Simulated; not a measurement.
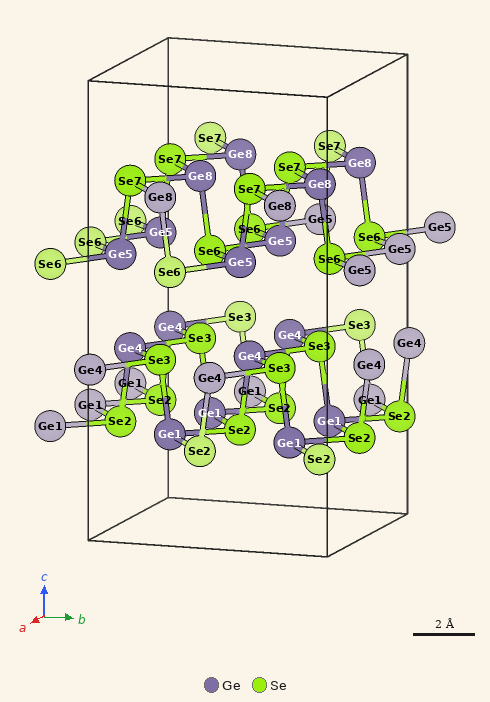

The structure as given in the input (ball-and-stick view of the 2 × 2 repeat of the cell, with the vacuum cut short, seen slightly off an axis; neighbours outside the cell are drawn fainter; atoms are numbered from 1 in the order of the input). An atom can appear more than once, as a periodic image. Near neighbours in the periodic cell (some may lie outside the picture): Ge has 3 Se at 2.54 to 2.66 Å; Se has 3 Ge at 2.54 to 2.66 Å.

## Two runs on GeSe

System: GeSe (slab, 8 atoms in the cell).
Method of run A: DFT PBE+D3(BJ), scalar-relativistic, plane waves, PAW, PAW set soft_1, no spin polarisation.

The structure derives from an entry of the Crystallography Open Database. Text and figures count atoms from 1; the logs count them from 0 in places.

**Input, run A**
```yaml
crystal:
  lattice:
    - [3.9628573026, 0.0, 0.0]
    - [0.0, 4.2334888203, 0.0]
    - [0.0, 0.0, 22.7020382474]
  atoms:
    - { symbol: Ge, position: [0.75, 0.5989648969, 0.2021365096] }
    - { symbol: Se, position: [0.25, 0.0174857355, 0.1982200872] }
    - { symbol: Se, position: [0.75, 0.5174857355, 0.3127921399] }
    - { symbol: Ge, position: [0.25, 0.0989648969, 0.3088757175] }
    - { symbol: Ge, position: [0.75, 0.186006574, 0.4669153395] }
    - { symbol: Se, position: [1.25, 0.7674857355, 0.4629989171] }
    - { symbol: Se, position: [0.75, 0.2674857355, 0.5775709698] }
    - { symbol: Ge, position: [1.25, 0.686006574, 0.5736545474] }
basis:
  ecutwfc: 420
kpoints:
  mp_grid: { grid: [7, 6, 1] }
hamiltonian:
  xc: pbe
  pseudopotentials: { kind: paw, paw: { folder: soft_1 } }
  dispersion: d3bj
scf:
  occupations: { method: gaussian, width: 0.05 }
output:
  forces: true
  eigenvalues: true
  write_density: true
  write_potential: true
  elf: true
  volumetric_format: npy
efield:
  axis: 3
  dipole_correction: true
  ramp_width: 0.04
```

Command:
```bash
dft run input.yaml --threads 2 --pin off --max-ram 6144MiB --backend cpu --events-out ev --progress --plain --runs-dir out
```

Hardware: 2 threads of Arm Neoverse N1, 98 GiB of memory available, shared host.

**Output, shortened to warnings, some set-up lines, iterations and results (run A)**
```
WARN: dispersion: an atom stands within reach of a switch of its C6 between two reference coordination numbers of its element: through that C6 alone, e_disp changes by 0.025 eV or more while the distances to its neighbours run over a stretch of 0.05 Å that contains this geometry (sites counted from 0 in the run's list of atoms or, in a supercell that it derives, in that cell's: here a list of 8) …
Basis set: ecut = 420 eV, 7421 PW (Γ), exchange–correlation on 54×60×320 points (8 copies of the dense FFT grid, shifted against one another)
Symmetry: 2 space group operations
k-points: 16 of 42 (time reversal used)
Initial density: superposition of atomic densities (neutral atoms: chi_scale 0, normalization atom)
[...]
SCF iter   1: F=—  HF=-39060.663172 eV  |F-HF|=—  |Δ(HF+E_count)|=         —  Δρ=1.77e-2  dr2=1.84e0  ethr=1.53e-3  p=0.000 e·Å  D=2.17e-6 V/Å  ΔV_dip=-0.00 eV  …
SCF iter   2: F=—  HF=-39060.255676 eV  |F-HF|=—  |Δ(HF+E_count)|=   4.07e-1  Δρ=8.45e-3  dr2=2.49e-1  ethr=1.53e-3  p=-0.000 e·Å  D=-4.31e-6 V/Å  ΔV_dip=0.00 eV  …
SCF iter   3: F=—  HF=-39060.240793 eV  |F-HF|=—  |Δ(HF+E_count)|=   1.49e-2  Δρ=3.39e-3  dr2=8.12e-2  ethr=2.08e-4  p=0.000 e·Å  D=1.03e-5 V/Å  ΔV_dip=-0.00 eV  …
SCF iter   4: F=—  HF=-39060.245666 eV  |F-HF|=—  |Δ(HF+E_count)|=   4.87e-3  Δρ=1.66e-3  dr2=7.63e-2  ethr=6.77e-5  p=-0.000 e·Å  D=-1.27e-5 V/Å  ΔV_dip=0.00 eV  …
SCF iter   5: F=—  HF=-39060.239846 eV  |F-HF|=—  |Δ(HF+E_count)|=   5.82e-3  Δρ=5.65e-4  dr2=2.57e-3  ethr=6.36e-5  p=0.000 e·Å  D=4.93e-6 V/Å  ΔV_dip=-0.00 eV  …
SCF iter   6: F=—  HF=-39060.240334 eV  |F-HF|=—  |Δ(HF+E_count)|=   4.88e-4  Δρ=2.08e-4  dr2=1.96e-4  ethr=2.14e-6  p=-0.000 e·Å  D=-1.33e-6 V/Å  ΔV_dip=0.00 eV  …
SCF iter   7: F=—  HF=-39060.240501 eV  |F-HF|=—  |Δ(HF+E_count)|=   1.67e-4  Δρ=5.57e-5  dr2=1.37e-5  ethr=1.64e-7  p=0.000 e·Å  D=1.42e-5 V/Å  ΔV_dip=-0.00 eV  …
SCF iter   8: F=—  HF=-39060.240509 eV  |F-HF|=—  |Δ(HF+E_count)|=   8.77e-6  Δρ=2.05e-5  dr2=1.22e-6  ethr=1.14e-8  p=-0.000 e·Å  D=-1.42e-5 V/Å  ΔV_dip=0.00 eV  …
SCF iter   9: F=—  HF=-39060.240511 eV  |F-HF|=—  |Δ(HF+E_count)|=   1.43e-6  Δρ=6.12e-6  dr2=6.53e-7  ethr=1.02e-9  p=0.000 e·Å  D=5.41e-5 V/Å  ΔV_dip=-0.00 eV  …
SCF iter  10: F=—  HF=-39060.240511 eV  |F-HF|=—  |Δ(HF+E_count)|=   9.38e-8  Δρ=5.69e-6  dr2=9.82e-7  ethr=5.44e-10  p=-0.000 e·Å  D=-6.89e-5 V/Å  ΔV_dip=0.00 eV  …
SCF iter  11: F=-39060.240511 eV  HF=-39060.240511 eV  |F-HF|=2.50e-9  |Δ(HF+E_count)|=   1.11e-7  Δρ=1.57e-6  dr2=1.34e-8  ethr=8.33e-11  p=-0.000 e·Å  D=-4.47e-6 V/Å  …
SCF 1 converged in 11 iterations: F = -39060.240511 eV  dr2 = 1.34e-8
SCF converged after 11 iterations
Free energy (F): -39060.240511 eV
Harris-Foulkes:  -39060.240511 eV  (|F-HF|=2.50e-9)
Internal energy: -39060.240511 eV  (E = F + TS)
E sigma→0 (E₀):  -39060.240511 eV
Fermi energy:    2.173726 eV
Dipole field:    D = 0.000061 V/Å  (p = 0.000128 e·Å, saw-weighted, corrected)
Work function:   Φ+ = 4.0721 eV   Φ− = 4.0735 eV
Levels:          The Fermi level and band energies are counted from a zero that moves with the ramp; work functions are not
--- Per-component energies (eV) ---
  E_band       = -2904.616476
  E_kinetic    = 803.813985
  E_local      = -93097.506076  (includes V_loc(G=0)·N_el)
  E_nonlocal   = -567.773525
  E_hartree    = 46223.913640
  E_xc         = -627.272494
  E_vxc        = -620.487027  (∫ρ·V_xc dr)
  E_paw        = -16546.548102  (= ΣΔE_a)
  E_vpaw       = -1870.491197  (= ΣTr[D̂ρ^β])
  E_aug_tail   = -0.001493  (compensation charges beyond the density's cutoff)
  E_efield     = 0.000000  (sawtooth field / dipole correction)
  E_vefield    = 0.000000  (∫n·V_field dr)
  E_ewald      = 24753.395908
  E_disp       = -2.262354  (pairwise vdW)
  E_smearing   = -0.000000  (= −TS)
  E_closure    = 0.000000  (closes the sum)
  Σ components = -39060.240511   (vs F -39060.240511, Δ=0.00e0)
--- Forces (eV/Å), atoms counted from 1 ---
  atom   1  Ge     0.00000000     0.00804492    -0.01432222
  atom   2  Se     0.00000000    -0.01845126    -0.03288683
  atom   3  Se     0.00000000     0.02914263     0.08048529
  atom   4  Ge     0.00000000    -0.00830488     0.14144003
  atom   5  Ge     0.00000000     0.00830345    -0.14138490
  atom   6  Se     0.00000000    -0.02912970    -0.08054017
  atom   7  Se     0.00000000     0.01844213     0.03283135
  atom   8  Ge     0.00000000    -0.00804682     0.01436543
  max |Σ_I F_I| component: 1.20e-5 eV/Å
```

For run B the input was changed thus:
```diff
-    - { symbol: Ge, position: [0.75, 0.186006574, 0.4669153395] }
-    - { symbol: Se, position: [1.25, 0.7674857355, 0.4629989171] }
-    - { symbol: Se, position: [0.75, 0.2674857355, 0.5775709698] }
-    - { symbol: Ge, position: [1.25, 0.686006574, 0.5736545474] }
+    - { symbol: Ge, position: [0.75, 0.436006574, 0.4669153395] }
+    - { symbol: Se, position: [1.25, 1.0174857355, 0.4629989171] }
+    - { symbol: Se, position: [0.75, 0.5174857355, 0.5775709698] }
+    - { symbol: Ge, position: [1.25, 0.936006574, 0.5736545474] }
```

Predict how the results change.

With the same functional and potentials, run B lies 0.50 meV per atom lower. The largest force goes from 0.142 to 0.189 eV/Å. The number of SCF iterations is the same.

**Output, shortened to warnings, some set-up lines, iterations and results (run B)**
```
WARN: dispersion: an atom stands within reach of a switch of its C6 between two reference coordination numbers of its element: through that C6 alone, e_disp changes by 0.025 eV or more while the distances to its neighbours run over a stretch of 0.05 Å that contains this geometry (sites counted from 0 in the run's list of atoms or, in a supercell that it derives, in that cell's: here a list of 8) …
Basis set: ecut = 420 eV, 7421 PW (Γ), exchange–correlation on 54×60×320 points (8 copies of the dense FFT grid, shifted against one another)
Symmetry: 2 space group operations
k-points: 16 of 42 (time reversal used)
Initial density: superposition of atomic densities (neutral atoms: chi_scale 0, normalization atom)
[...]
SCF iter   1: F=—  HF=-39060.662295 eV  |F-HF|=—  |Δ(HF+E_count)|=         —  Δρ=1.76e-2  dr2=1.81e0  ethr=1.51e-3  p=0.000 e·Å  D=2.17e-6 V/Å  ΔV_dip=-0.00 eV  …
SCF iter   2: F=—  HF=-39060.257204 eV  |F-HF|=—  |Δ(HF+E_count)|=   4.05e-1  Δρ=8.35e-3  dr2=2.43e-1  ethr=1.51e-3  p=0.000 e·Å  D=3.38e-6 V/Å  ΔV_dip=-0.00 eV  …
SCF iter   3: F=—  HF=-39060.242086 eV  |F-HF|=—  |Δ(HF+E_count)|=   1.51e-2  Δρ=3.28e-3  dr2=6.12e-2  ethr=2.02e-4  p=0.000 e·Å  D=1.27e-6 V/Å  ΔV_dip=-0.00 eV  …
SCF iter   4: F=—  HF=-39060.247894 eV  |F-HF|=—  |Δ(HF+E_count)|=   5.81e-3  Δρ=1.44e-3  dr2=5.77e-2  ethr=5.10e-5  p=0.000 e·Å  D=5.13e-6 V/Å  ΔV_dip=-0.00 eV  …
SCF iter   5: F=—  HF=-39060.243973 eV  |F-HF|=—  |Δ(HF+E_count)|=   3.92e-3  Δρ=5.63e-4  dr2=4.28e-3  ethr=4.81e-5  p=0.000 e·Å  D=1.02e-6 V/Å  ΔV_dip=-0.00 eV  …
SCF iter   6: F=—  HF=-39060.244287 eV  |F-HF|=—  |Δ(HF+E_count)|=   3.14e-4  Δρ=2.08e-4  dr2=2.14e-4  ethr=3.56e-6  p=0.000 e·Å  D=2.46e-6 V/Å  ΔV_dip=-0.00 eV  …
SCF iter   7: F=—  HF=-39060.244484 eV  |F-HF|=—  |Δ(HF+E_count)|=   1.97e-4  Δρ=5.64e-5  dr2=1.31e-5  ethr=1.79e-7  p=-0.000 e·Å  D=-5.34e-6 V/Å  ΔV_dip=0.00 eV  …
SCF iter   8: F=—  HF=-39060.244481 eV  |F-HF|=—  |Δ(HF+E_count)|=   3.02e-6  Δρ=2.01e-5  dr2=1.19e-6  ethr=1.10e-8  p=0.000 e·Å  D=1.03e-5 V/Å  ΔV_dip=-0.00 eV  …
SCF iter   9: F=—  HF=-39060.244483 eV  |F-HF|=—  |Δ(HF+E_count)|=   2.02e-6  Δρ=5.18e-6  dr2=3.49e-7  ethr=9.91e-10  p=-0.000 e·Å  D=-3.38e-5 V/Å  ΔV_dip=0.00 eV  …
SCF iter  10: F=—  HF=-39060.244483 eV  |F-HF|=—  |Δ(HF+E_count)|=   2.53e-7  Δρ=5.39e-6  dr2=1.13e-6  ethr=2.91e-10  p=0.000 e·Å  D=7.54e-5 V/Å  ΔV_dip=-0.00 eV  …
SCF iter  11: F=-39060.244483 eV  HF=-39060.244483 eV  |F-HF|=6.60e-9  |Δ(HF+E_count)|=   1.41e-7  Δρ=1.43e-6  dr2=1.23e-8  ethr=8.33e-11  p=-0.000 e·Å  D=-3.93e-6 V/Å  …
SCF 1 converged in 11 iterations: F = -39060.244483 eV  dr2 = 1.23e-8
SCF converged after 11 iterations
Free energy (F): -39060.244483 eV
Harris-Foulkes:  -39060.244483 eV  (|F-HF|=6.60e-9)
Internal energy: -39060.244483 eV  (E = F + TS)
E sigma→0 (E₀):  -39060.244483 eV
Fermi energy:    2.175366 eV
Dipole field:    D = 0.000057 V/Å  (p = 0.000119 e·Å, saw-weighted, corrected)
Work function:   Φ+ = 4.0843 eV   Φ− = 4.0855 eV
Levels:          The Fermi level and band energies are counted from a zero that moves with the ramp; work functions are not
--- Per-component energies (eV) ---
  E_band       = -2906.016380
  E_kinetic    = 804.048764
  E_local      = -93113.967667  (includes V_loc(G=0)·N_el)
  E_nonlocal   = -568.041379
  E_hartree    = 46231.252158
  E_xc         = -627.473986
  E_vxc        = -620.735055  (∫ρ·V_xc dr)
  E_paw        = -16546.180147  (= ΣΔE_a)
  E_vpaw       = -1869.827438  (= ΣTr[D̂ρ^β])
  E_aug_tail   = -0.001510  (compensation charges beyond the density's cutoff)
  E_efield     = 0.000000  (sawtooth field / dipole correction)
  E_vefield    = 0.000000  (∫n·V_field dr)
  E_ewald      = 24762.373864
  E_disp       = -2.254580  (pairwise vdW)
  E_smearing   = -0.000000  (= −TS)
  E_closure    = 0.000000  (closes the sum)
  Σ components = -39060.244483   (vs F -39060.244483, Δ=0.00e0)
--- Forces (eV/Å), atoms counted from 1 ---
  atom   1  Ge     0.00000000     0.01550885    -0.05756144
  atom   2  Se     0.00000000    -0.01582614    -0.12914531
  atom   3  Se     0.00000000     0.05292217     0.14057348
  atom   4  Ge     0.00000000    -0.06686422     0.17729609
  atom   5  Ge     0.00000000     0.06686335    -0.17723953
  atom   6  Se     0.00000000    -0.05290953    -0.14062696
  atom   7  Se     0.00000000     0.01581732     0.12909328
  atom   8  Ge     0.00000000    -0.01551113     0.05760016
  max |Σ_I F_I| component: 1.02e-5 eV/Å
```

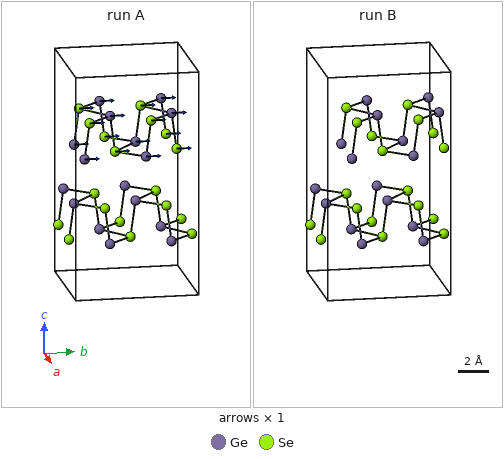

The two input geometries at one scale (ball-and-stick view of the 2 × 2 repeat of the cell, with the vacuum cut short, seen slightly off an axis). The blue arrows on the first give the shifts of the atoms relative to the cell, at true length. The largest moves, 1.06 Å, are those of Ge and Se atoms. By element the largest moves are Se 1.06 Å, Ge 1.06 Å. The cell doesn't change.

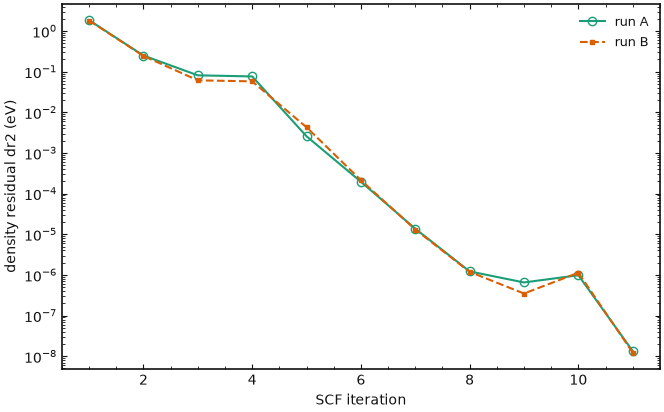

Convergence of the two runs: density residual dr2 against the SCF iteration. Run A takes 11 iterations in all, and run B takes 11.

**The two runs side by side**

```csv
quantity,run A,run B
outcome,converged,converged
free energy per atom (eV),−4882.5301,−4882.5306
gap on the mesh (eV),1.17,1.18
work function (eV),4.07,4.08
largest force (eV/Å),0.142,0.189
SCF iterations,11,11
irreducible k-points,16,16
plane waves at Γ,7421,7421
wall time (shared host),64 s,65 s
```
